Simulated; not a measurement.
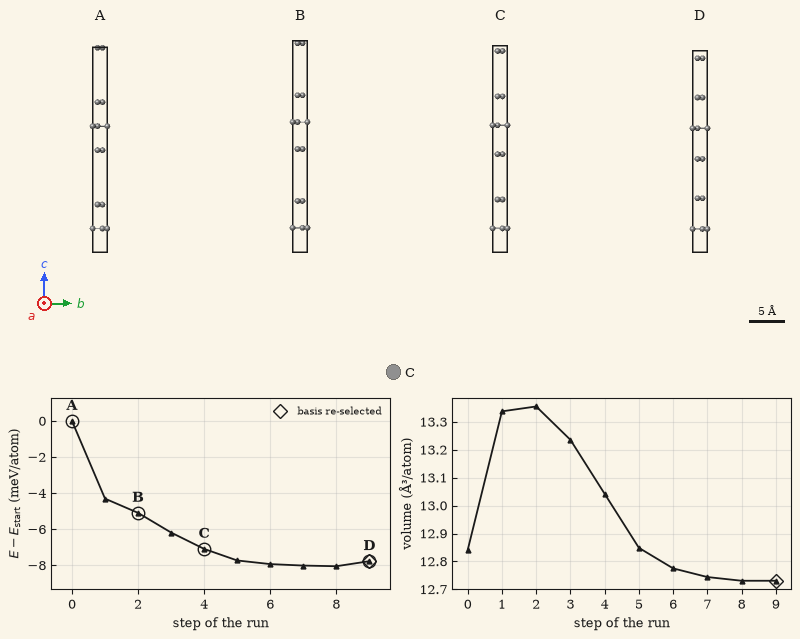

Frames of a relaxation of crystalline C (set up in P6_3mc), marked on the history of the run. The picture is a ball-and-stick view of the cell of the calculation, seen along the a axis.

These are results of DFT PBE, scalar-relativistic, plane waves, PAW, not measurements.

Input
```yaml
crystal:
  lattice:
    - [2.4562499605, 0.0, 0.0]
    - [-1.2281249803, 2.1271748638, 0.0]
    - [0.0, 0.0, 29.4918787]
  atoms:
    - { symbol: C, position: [0.66666667, 0.33333333, 0.9983718] }
    - { symbol: C, position: [0.66666667, 0.33333333, 0.49837191] }
    - { symbol: C, position: [0.66666667, 0.33333333, 0.73278795] }
    - { symbol: C, position: [0.66666667, 0.33333333, 0.23279033] }
    - { symbol: C, position: [0.0, 0.0, 0.61583799] }
    - { symbol: C, position: [0.33333333, 0.66666667, 0.23278795] }
    - { symbol: C, position: [0.0, 0.0, 0.11583799] }
    - { symbol: C, position: [0.66666667, 0.33333333, 0.61584001] }
    - { symbol: C, position: [0.33333333, 0.66666667, 0.73279033] }
    - { symbol: C, position: [0.33333333, 0.66666667, 0.11584001] }
    - { symbol: C, position: [0.33333333, 0.66666667, 0.4983718] }
    - { symbol: C, position: [0.33333333, 0.66666667, 0.99837191] }
basis:
  ecutwfc: 420
kpoints:
  mp_grid: { grid: [18, 18, 2] }
hamiltonian:
  xc: pbe
scf:
  occupations: { method: gaussian, width: 0.1 }
output:
  forces: true
  stress: true
  eigenvalues: true
  write_density: true
  write_potential: true
  elf: true
  volumetric_format: npy
relax:
  adjacent_minimum: "off"
  f_tol: 0.005
  max_steps: 80
  cell: { stress_tol: 0.05 }
```

Command:
```bash
dft run input.yaml --threads 4 --pin off --max-ram 12288MiB --backend cpu --events-out ev --progress --plain --runs-dir out
```

What happens along the run?

After 8 accepted moves (9 points after the start) the energy has fallen by 7.8 meV per atom. The largest force component goes from 0.046 to 0.00068 eV/Å. The pressure goes from 2.69 to −0.02 GPa. The SCF was repeated once at an unchanged geometry on a basis and grid sized afresh for the cell, which shifted the energy by 0.3 meV per atom at most. The largest moves relative to the cell, 1.02 Å, are those of 8 atoms (C1, C2, C3, C4 and others). C3 goes along +c. The drawn cell changes as follows: a = b 2.456 → 2.467 Å (+0.4 %), c 29.492 → 28.994 Å (−1.7 %); the volume changes by −0.9 %. Near-neighbour distances that change, for instance: C1–C12 1.418 → 1.424 Å. The space group (tolerance 0.01 Å) goes from P6_3mc (No. 186) to P6_3/mmc (No. 194). Energy changes below include the shifts from bases selected anew. From step 0 to 2: C atoms move most (0.30 Å), volume +4.0 %, energy −5.1 meV per atom. From step 2 to 4: C atoms move most (0.38 Å), volume −2.3 %, energy −2.0 meV per atom. From step 4 to 9: C atoms move most (0.36 Å), volume −2.4 %, energy −0.7 meV per atom.

A run of the PBE cell relaxation behind this (12 atoms in its input) needed 8.3 min on 4 threads of Intel Xeon at 2.5 GHz (Skylake/Cascade Lake), with a peak memory of 0.7 GiB. The host was shared, and the program was a development build.
